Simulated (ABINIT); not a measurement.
## Run report: Al, band-structure run (part 4 of 4)

The same run, continued: Al (Fm-3m, 1 atom in the cell); Kohn-Sham DFT of a periodic cell, RPBE, PseudoDojo NC SR PBE v0.4.1 standard, no spin polarisation (ABINIT 10.8.3); cutoff 544.23 eV, 11×11×11 k-mesh, fermi-dirac of 0.05 eV. The structure derives from an entry of the Crystallography Open Database.

Geometry of the input (Å; fractional positions):
```
0.0000  2.0248  2.0248
2.0248  0.0000  2.0248
2.0248  2.0248  0.0000
Al 0.0000  0.0000  0.0000
```

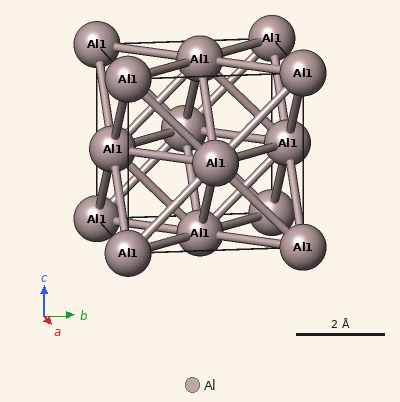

**Figure 1.** The structure (ball-and-stick view of the cell 4 times as large as that of the calculation, set on its symmetry axes, seen slightly off an axis; atoms are numbered from 1 in the order of the input).

### Log, continued
```
 cartesian coordinates (angstrom) at end:
    1      0.00000000000000     0.00000000000000     0.00000000000000
 length scales=  1.000000000000  1.000000000000  1.000000000000 bohr
              =  0.529177210544  0.529177210544  0.529177210544 angstroms
 Eigenvalues (hartree) for nkpt=  87  k points:
 kpt#   1, nband= 10, wtk=  1.00000, kpt=  0.0000  0.0000  0.0000 (reduced coord)
  -0.15490    0.71502    0.71502    0.71502    0.76763    0.76763    0.76763    0.85661
   0.96267    0.96267
 kpt#   2, nband= 10, wtk=  1.00000, kpt=  0.0357  0.0000  0.0357 (reduced coord)
  -0.15321    0.69480    0.69480    0.70212    0.76357    0.79044    0.79044    0.87291
   0.94042    0.96426
 kpt#   3, nband= 10, wtk=  1.00000, kpt=  0.0714  0.0000  0.0714 (reduced coord)
  -0.14814    0.66247    0.66247    0.67369    0.75201    0.83008    0.83008    0.88711
   0.91146    0.96894
 kpt#   4, nband= 10, wtk=  1.00000, kpt=  0.1071  0.0000  0.1071 (reduced coord)
  -0.13969    0.63060    0.63060    0.64124    0.73526    0.82233    0.87385    0.87385
   0.96080    0.97673
 kpt#   5, nband= 10, wtk=  1.00000, kpt=  0.1429  0.0000  0.1429 (reduced coord)
  -0.12789    0.60087    0.60087    0.60917    0.71558    0.75459    0.91947    0.91947
   0.98754    1.01648
 kpt#   6, nband= 10, wtk=  1.00000, kpt=  0.1786  0.0000  0.1786 (reduced coord)
  -0.11276    0.57374    0.57374    0.57908    0.68589    0.69567    0.96561    0.96561
   1.00133    1.07691
 kpt#   7, nband= 10, wtk=  1.00000, kpt=  0.2143  0.0000  0.2143 (reduced coord)
  -0.09432    0.54937    0.54937    0.55163    0.61986    0.67453    1.01105    1.01105
   1.01800    1.14142
 kpt#   8, nband= 10, wtk=  1.00000, kpt=  0.2500  0.0000  0.2500 (reduced coord)
  -0.07262    0.52711    0.52781    0.52781    0.55516    0.65496    1.03735    1.05418
   1.05418    1.21006
 kpt#   9, nband= 10, wtk=  1.00000, kpt=  0.2857  0.0000  0.2857 (reduced coord)
  -0.04770    0.49264    0.50570    0.50911    0.50911    0.63711    1.05913    1.09391
   1.09391    1.25944
 kpt#  10, nband= 10, wtk=  1.00000, kpt=  0.3214  0.0000  0.3214 (reduced coord)
  -0.01962    0.43258    0.48749    0.49329    0.49329    0.62142    1.08291    1.12974
   1.12974    1.29921
 kpt#  11, nband= 10, wtk=  1.00000, kpt=  0.3571  0.0000  0.3571 (reduced coord)
   0.01154    0.37517    0.47255    0.48035    0.48035    0.60818    1.10798    1.16168
   1.16168    1.34052
 kpt#  12, nband= 10, wtk=  1.00000, kpt=  0.3929  0.0000  0.3929 (reduced coord)
   0.04562    0.32062    0.46089    0.47028    0.47028    0.59767    1.13305    1.18958
   1.18958    1.38276
 kpt#  13, nband= 10, wtk=  1.00000, kpt=  0.4286  0.0000  0.4286 (reduced coord)
   0.08228    0.26931    0.45255    0.46309    0.46309    0.59005    1.15589    1.21244
   1.21244    1.42499
 kpt#  14, nband= 10, wtk=  1.00000, kpt=  0.4643  0.0000  0.4643 (reduced coord)
   0.12013    0.22267    0.44755    0.45878    0.45878    0.58543    1.17280    1.22811
   1.22811    1.46149
 kpt#  15, nband= 10, wtk=  1.00000, kpt=  0.5000  0.0000  0.5000 (reduced coord)
   0.14571    0.19415    0.44588    0.45734    0.45734    0.58388    1.17922    1.23382
   1.23382    1.44969
 kpt#  16, nband= 10, wtk=  1.00000, kpt=  0.5000  0.0357  0.5357 (reduced coord)
   0.14726    0.19579    0.40899    0.44516    0.49735    0.59857    1.17022    1.21228
   1.23418    1.45965
 kpt#  17, nband= 10, wtk=  1.00000, kpt=  0.5000  0.0714  0.5714 (reduced coord)
   0.15192    0.20069    0.37007    0.41841    0.54562    0.63286    1.14435    1.16137
   1.23519    1.43847
 kpt#  18, nband= 10, wtk=  1.00000, kpt=  0.5000  0.1071  0.6071 (reduced coord)
   0.15968    0.20879    0.33417    0.38783    0.59708    0.67589    1.09843    1.10518
   1.23667    1.42503
 kpt#  19, nband= 10, wtk=  1.00000, kpt=  0.5000  0.1429  0.6429 (reduced coord)
   0.17055    0.21996    0.30139    0.35762    0.65157    0.72329    1.03139    1.05759
   1.23839    1.41931
 kpt#  20, nband= 10, wtk=  1.00000, kpt=  0.5000  0.1786  0.6786 (reduced coord)
   0.18454    0.23390    0.27175    0.32955    0.70896    0.77286    0.96371    1.00608
   1.23996    1.41769
 kpt#  21, nband= 10, wtk=  1.00000, kpt=  0.5000  0.2143  0.7143 (reduced coord)
   0.20165    0.24525    0.24945    0.30536    0.76914    0.82140    0.89694    0.95570
   1.24107    1.41791
 kpt#  22, nband= 10, wtk=  1.00000, kpt=  0.5000  0.2500  0.7500 (reduced coord)
   0.22188    0.22188    0.25939    0.29251    0.83188    0.83188    0.85059    0.92570
   1.24146    1.41821
 kpt#  23, nband= 10, wtk=  1.00000, kpt=  0.4750  0.2750  0.7500 (reduced coord)
   0.20815    0.22320    0.25827    0.31194    0.77604    0.84616    0.87791    0.94363
   1.23474    1.40101
 kpt#  24, nband= 10, wtk=  1.00000, kpt=  0.4500  0.3000  0.7500 (reduced coord)
   0.19748    0.21551    0.25076    0.35547    0.71307    0.83816    0.92612    0.97647
   1.21314    1.36231
 kpt#  25, nband= 10, wtk=  1.00000, kpt=  0.4250  0.3250  0.7500 (reduced coord)
   0.18986    0.20879    0.24387    0.40568    0.65021    0.83162    0.97604    1.01042
   1.17789    1.32099
 kpt#  26, nband= 10, wtk=  1.00000, kpt=  0.4000  0.3500  0.7500 (reduced coord)
   0.18529    0.20455    0.23947    0.45754    0.59088    0.82754    1.02635    1.03773
   1.13400    1.28842
 kpt#  27, nband= 10, wtk=  1.00000, kpt=  0.3750  0.3750  0.7500 (reduced coord)
   0.18376    0.20312    0.23798    0.49285    0.55310    0.82617    1.04885    1.06380
   1.09825    1.27549
 kpt#  28, nband= 10, wtk=  1.00000, kpt=  0.3500  0.3500  0.7000 (reduced coord)
   0.15995    0.20053    0.25385    0.50849    0.57150    0.89273    1.01485    1.02149
   1.06270    1.23471
 kpt#  29, nband= 10, wtk=  1.00000, kpt=  0.3250  0.3250  0.6500 (reduced coord)
   0.11802    0.22035    0.27419    0.52700    0.59257    0.95643    0.98102    0.98233
   1.02852    1.19903
 kpt#  30, nband= 10, wtk=  1.00000, kpt=  0.3000  0.3000  0.6000 (reduced coord)
   0.07864    0.24324    0.29770    0.54833    0.61632    0.94282    0.95162    0.99612
   1.00887    1.17376
 kpt#  31, nband= 10, wtk=  1.00000, kpt=  0.2750  0.2750  0.5500 (reduced coord)
   0.04206    0.26921    0.32416    0.57253    0.64269    0.90722    0.92325    0.96593
   1.03380    1.16886
 kpt#  32, nband= 10, wtk=  1.00000, kpt=  0.2500  0.2500  0.5000 (reduced coord)
   0.00841    0.29824    0.35339    0.59953    0.67154    0.87439    0.89732    0.93809
   1.02626    1.17716
 kpt#  33, nband= 10, wtk=  1.00000, kpt=  0.2250  0.2250  0.4500 (reduced coord)
  -0.02223    0.33035    0.38523    0.62928    0.70268    0.84446    0.87389    0.91267
   1.00392    1.17459
 kpt#  34, nband= 10, wtk=  1.00000, kpt=  0.2000  0.2000  0.4000 (reduced coord)
  -0.04980    0.36551    0.41950    0.66165    0.73585    0.81752    0.85314    0.88974
   0.97764    1.15935
 kpt#  35, nband= 10, wtk=  1.00000, kpt=  0.1750  0.1750  0.3500 (reduced coord)
  -0.07425    0.40371    0.45598    0.69636    0.77068    0.79364    0.83533    0.86934
   0.95094    1.13860
 kpt#  36, nband= 10, wtk=  1.00000, kpt=  0.1500  0.1500  0.3000 (reduced coord)
  -0.09553    0.44489    0.49436    0.73249    0.77287    0.80662    0.82129    0.85147
   0.92484    1.11681
 kpt#  37, nband= 10, wtk=  1.00000, kpt=  0.1250  0.1250  0.2500 (reduced coord)
  -0.11360    0.48896    0.53427    0.75524    0.76574    0.81506    0.83605    0.84237
   0.89983    1.09622
 kpt#  38, nband= 10, wtk=  1.00000, kpt=  0.1000  0.1000  0.2000 (reduced coord)
  -0.12843    0.53576    0.57522    0.74079    0.77922    0.82292    0.83309    0.86483
   0.88735    1.04131
 kpt#  39, nband= 10, wtk=  1.00000, kpt=  0.0750  0.0750  0.1500 (reduced coord)
  -0.14000    0.58493    0.61649    0.72954    0.77631    0.81159    0.84304    0.87108
   0.91544    0.97859
 kpt#  40, nband= 10, wtk=  1.00000, kpt=  0.0500  0.0500  0.1000 (reduced coord)
  -0.14827    0.63559    0.65695    0.72149    0.77184    0.80046    0.81502    0.91202
   0.91962    0.94180
 kpt#  41, nband= 10, wtk=  1.00000, kpt=  0.0250  0.0250  0.0500 (reduced coord)
  -0.15324    0.68486    0.69407    0.71664    0.76877    0.78471    0.78593    0.87391
   0.94723    0.95783
 kpt#  42, nband= 10, wtk=  1.00000, kpt=  0.0000  0.0000  0.0000 (reduced coord)
  -0.15490    0.71502    0.71502    0.71502    0.76763    0.76763    0.76763    0.85661
   0.96267    0.96267
 kpt#  43, nband= 10, wtk=  1.00000, kpt=  0.0417  0.0417  0.0417 (reduced coord)
  -0.15317    0.67818    0.70772    0.70772    0.77770    0.77770    0.78500    0.87499
   0.95222    0.95222
 kpt#  44, nband= 10, wtk=  1.00000, kpt=  0.0833  0.0833  0.0833 (reduced coord)
  -0.14799    0.61899    0.69380    0.69380    0.79280    0.79947    0.79947    0.92284
   0.92745    0.92745
 kpt#  45, nband= 10, wtk=  1.00000, kpt=  0.1250  0.1250  0.1250 (reduced coord)
  -0.13937    0.55721    0.67994    0.67994    0.79097    0.82447    0.82447    0.89922
   0.89922    0.98109
 kpt#  46, nband= 10, wtk=  1.00000, kpt=  0.1667  0.1667  0.1667 (reduced coord)
  -0.12733    0.49596    0.66801    0.66801    0.78637    0.83821    0.83821    0.88504
   0.88504    0.99488
 kpt#  47, nband= 10, wtk=  1.00000, kpt=  0.2083  0.2083  0.2083 (reduced coord)
  -0.11189    0.43630    0.65855    0.65855    0.78161    0.81953    0.81953    0.90753
   0.90753    0.96714
 kpt#  48, nband= 10, wtk=  1.00000, kpt=  0.2500  0.2500  0.2500 (reduced coord)
  -0.09307    0.37873    0.65178    0.65178    0.77803    0.79240    0.79240    0.93934
   0.94323    0.94323
 kpt#  49, nband= 10, wtk=  1.00000, kpt=  0.2917  0.2917  0.2917 (reduced coord)
  -0.07091    0.32354    0.64781    0.64781    0.76591    0.76591    0.77641    0.91242
   0.98315    0.98315
 kpt#  50, nband= 10, wtk=  1.00000, kpt=  0.3333  0.3333  0.3333 (reduced coord)
  -0.04546    0.27093    0.64667    0.64667    0.74152    0.74152    0.77722    0.88706
   1.02544    1.02544
 kpt#  51, nband= 10, wtk=  1.00000, kpt=  0.3750  0.3750  0.3750 (reduced coord)
  -0.01676    0.22104    0.64841    0.64841    0.71973    0.71973    0.78077    0.86379
   1.06868    1.06868
 kpt#  52, nband= 10, wtk=  1.00000, kpt=  0.4167  0.4167  0.4167 (reduced coord)
   0.01513    0.17398    0.65303    0.65303    0.70069    0.70069    0.78722    0.84289
   1.11002    1.11002
 kpt#  53, nband= 10, wtk=  1.00000, kpt=  0.4583  0.4583  0.4583 (reduced coord)
   0.05012    0.12988    0.66051    0.66051    0.68453    0.68453    0.79663    0.82470
   1.14356    1.14356
 kpt#  54, nband= 10, wtk=  1.00000, kpt=  0.5000  0.5000  0.5000 (reduced coord)
   0.08470    0.09227    0.66938    0.66938    0.67274    0.67274    0.80752    0.81086
   1.15752    1.15752
 kpt#  55, nband= 10, wtk=  1.00000, kpt=  0.5139  0.4722  0.5139 (reduced coord)
   0.08612    0.09377    0.62769    0.64058    0.68543    0.70420    0.82260    0.82909
   1.14718    1.15400
 kpt#  56, nband= 10, wtk=  1.00000, kpt=  0.5278  0.4444  0.5278 (reduced coord)
   0.09039    0.09827    0.57331    0.61283    0.67382    0.73992    0.84963    0.88078
   1.12040    1.14449
 kpt#  57, nband= 10, wtk=  1.00000, kpt=  0.5417  0.4167  0.5417 (reduced coord)
   0.09750    0.10573    0.51684    0.58773    0.65371    0.77828    0.88244    0.94497
   1.08485    1.13132
 kpt#  58, nband= 10, wtk=  1.00000, kpt=  0.5556  0.3889  0.5556 (reduced coord)
   0.10745    0.11611    0.46110    0.56530    0.63231    0.81923    0.91657    1.01310
   1.04752    1.11658
 kpt#  59, nband= 10, wtk=  1.00000, kpt=  0.5694  0.3611  0.5694 (reduced coord)
   0.12021    0.12933    0.40718    0.54552    0.61195    0.86261    0.94396    1.01377
   1.08537    1.10179
 kpt#  60, nband= 10, wtk=  1.00000, kpt=  0.5833  0.3333  0.5833 (reduced coord)
   0.13575    0.14522    0.35567    0.52839    0.59353    0.90836    0.93669    1.01672
   1.08792    1.15261
 kpt#  61, nband= 10, wtk=  1.00000, kpt=  0.5972  0.3056  0.5972 (reduced coord)
   0.15392    0.16341    0.30726    0.51390    0.57746    0.90231    0.95611    1.04521
   1.07559    1.20962
 kpt#  62, nband= 10, wtk=  1.00000, kpt=  0.6111  0.2778  0.6111 (reduced coord)
   0.17382    0.18286    0.26398    0.50206    0.56395    0.86396    1.00533    1.06538
   1.07458    1.24880
 kpt#  63, nband= 10, wtk=  1.00000, kpt=  0.6250  0.2500  0.6250 (reduced coord)
   0.18376    0.20312    0.23798    0.49285    0.55310    0.82617    1.04885    1.06380
   1.09825    1.27549
 kpt#  64, nband= 10, wtk=  1.00000, kpt=  0.6000  0.2500  0.6500 (reduced coord)
   0.18529    0.20455    0.23947    0.45754    0.59088    0.82754    1.02635    1.03773
   1.13400    1.28842
 kpt#  65, nband= 10, wtk=  1.00000, kpt=  0.5750  0.2500  0.6750 (reduced coord)
   0.18986    0.20879    0.24387    0.40568    0.65021    0.83162    0.97604    1.01042
   1.17789    1.32099
 kpt#  66, nband= 10, wtk=  1.00000, kpt=  0.5500  0.2500  0.7000 (reduced coord)
   0.19748    0.21551    0.25076    0.35547    0.71307    0.83816    0.92612    0.97647
   1.21314    1.36231
 kpt#  67, nband= 10, wtk=  1.00000, kpt=  0.5250  0.2500  0.7250 (reduced coord)
   0.20815    0.22320    0.25827    0.31194    0.77604    0.84616    0.87791    0.94363
   1.23474    1.40101
 kpt#  68, nband= 10, wtk=  1.00000, kpt=  0.5000  0.2500  0.7500 (reduced coord)
   0.22188    0.22188    0.25939    0.29251    0.83188    0.83188    0.85059    0.92570
   1.24146    1.41821
 kpt#  69, nband= 10, wtk=  1.00000, kpt=  0.5000  0.2750  0.7250 (reduced coord)
   0.20591    0.21122    0.27846    0.30600    0.81407    0.82471    0.87109    0.93452
   1.23001    1.38763
 kpt#  70, nband= 10, wtk=  1.00000, kpt=  0.5000  0.3000  0.7000 (reduced coord)
   0.18196    0.19053    0.31169    0.33516    0.79188    0.80850    0.90102    0.95514
   1.19932    1.32111
 kpt#  71, nband= 10, wtk=  1.00000, kpt=  0.5000  0.3250  0.6750 (reduced coord)
   0.15957    0.16908    0.34951    0.37066    0.77180    0.78987    0.93390    0.97940
   1.15771    1.24391
 kpt#  72, nband= 10, wtk=  1.00000, kpt=  0.5000  0.3500  0.6500 (reduced coord)
   0.13985    0.14939    0.39074    0.40989    0.75423    0.77174    0.96906    0.99882
   1.11612    1.16511
 kpt#  73, nband= 10, wtk=  1.00000, kpt=  0.5000  0.3750  0.6250 (reduced coord)
   0.12305    0.13226    0.43503    0.45191    0.73915    0.75520    0.99452    1.00605
   1.08793    1.09545
 kpt#  74, nband= 10, wtk=  1.00000, kpt=  0.5000  0.4000  0.6000 (reduced coord)
   0.10926    0.11801    0.48206    0.49611    0.72648    0.74057    0.95741    1.01257
   1.04539    1.10545
 kpt#  75, nband= 10, wtk=  1.00000, kpt=  0.5000  0.4250  0.5750 (reduced coord)
   0.09852    0.10680    0.53133    0.54184    0.71587    0.72755    0.90903    0.94302
   1.08315    1.12489
 kpt#  76, nband= 10, wtk=  1.00000, kpt=  0.5000  0.4500  0.5500 (reduced coord)
   0.09084    0.09874    0.58179    0.58802    0.70633    0.71471    0.86203    0.87961
   1.11880    1.14227
 kpt#  77, nband= 10, wtk=  1.00000, kpt=  0.5000  0.4750  0.5250 (reduced coord)
   0.08623    0.09389    0.63068    0.63253    0.69446    0.69809    0.82538    0.82903
   1.14648    1.15363
 kpt#  78, nband= 10, wtk=  1.00000, kpt=  0.5000  0.5000  0.5000 (reduced coord)
   0.08470    0.09227    0.66938    0.66938    0.67274    0.67274    0.80752    0.81086
   1.15752    1.15752
 kpt#  79, nband= 10, wtk=  1.00000, kpt=  0.4861  0.4861  0.5278 (reduced coord)
   0.08612    0.09377    0.62769    0.64058    0.68543    0.70420    0.82260    0.82909
   1.14718    1.15400
 kpt#  80, nband= 10, wtk=  1.00000, kpt=  0.4722  0.4722  0.5556 (reduced coord)
   0.09039    0.09827    0.57331    0.61283    0.67382    0.73992    0.84963    0.88078
   1.12040    1.14449
 kpt#  81, nband= 10, wtk=  1.00000, kpt=  0.4583  0.4583  0.5833 (reduced coord)
   0.09750    0.10573    0.51684    0.58773    0.65371    0.77828    0.88244    0.94497
   1.08485    1.13132
 kpt#  82, nband= 10, wtk=  1.00000, kpt=  0.4444  0.4444  0.6111 (reduced coord)
   0.10745    0.11611    0.46110    0.56530    0.63231    0.81923    0.91657    1.01310
   1.04752    1.11658
 kpt#  83, nband= 10, wtk=  1.00000, kpt=  0.4306  0.4306  0.6389 (reduced coord)
   0.12021    0.12933    0.40718    0.54552    0.61195    0.86261    0.94396    1.01377
   1.08537    1.10179
 kpt#  84, nband= 10, wtk=  1.00000, kpt=  0.4167  0.4167  0.6667 (reduced coord)
   0.13575    0.14522    0.35567    0.52839    0.59353    0.90836    0.93669    1.01672
   1.08792    1.15261
 kpt#  85, nband= 10, wtk=  1.00000, kpt=  0.4028  0.4028  0.6944 (reduced coord)
   0.15392    0.16341    0.30726    0.51390    0.57746    0.90231    0.95611    1.04521
   1.07559    1.20962
 kpt#  86, nband= 10, wtk=  1.00000, kpt=  0.3889  0.3889  0.7222 (reduced coord)
   0.17382    0.18286    0.26398    0.50206    0.56395    0.86396    1.00533    1.06538
   1.07458    1.24880
 kpt#  87, nband= 10, wtk=  1.00000, kpt=  0.3750  0.3750  0.7500 (reduced coord)
   0.18376    0.20312    0.23798    0.49285    0.55310    0.82617    1.04885    1.06380
   1.09825    1.27549

== END DATASET(S) ==============================================================
================================================================================

 -outvars: echo values of variables after computation  --------
            acell      1.0000000000E+00  1.0000000000E+00  1.0000000000E+00 Bohr
           etotal1    -2.3181796027E+00
            fcart1    -0.0000000000E+00 -0.0000000000E+00 -0.0000000000E+00
            rprim      0.0000000000E+00  3.8263269058E+00  3.8263269058E+00
                       3.8263269058E+00  0.0000000000E+00  3.8263269058E+00
                       3.8263269058E+00  3.8263269058E+00  0.0000000000E+00
           strten1     1.8574015348E-05  1.8574015348E-05  1.8574015348E-05
                       0.0000000000E+00  0.0000000000E+00  0.0000000000E+00
 Calculation completed.
```

### Key numbers

```tsv
quantity	value
outcome	converged
space group (tolerance 0.01 Å)	Fm-3m (225)
electrons treated	3
free energy	−63.0809 eV
Fermi energy	6.892 eV
gap on the k-point mesh	none (metallic)
pressure	−0.55 GPa
largest force (length of the vector)	under 0.001 eV/Å
wall time	9.2 s
peak memory	0.11 GiB
```

Hardware used: one thread of Arm Neoverse V1. The host was shared with other jobs.
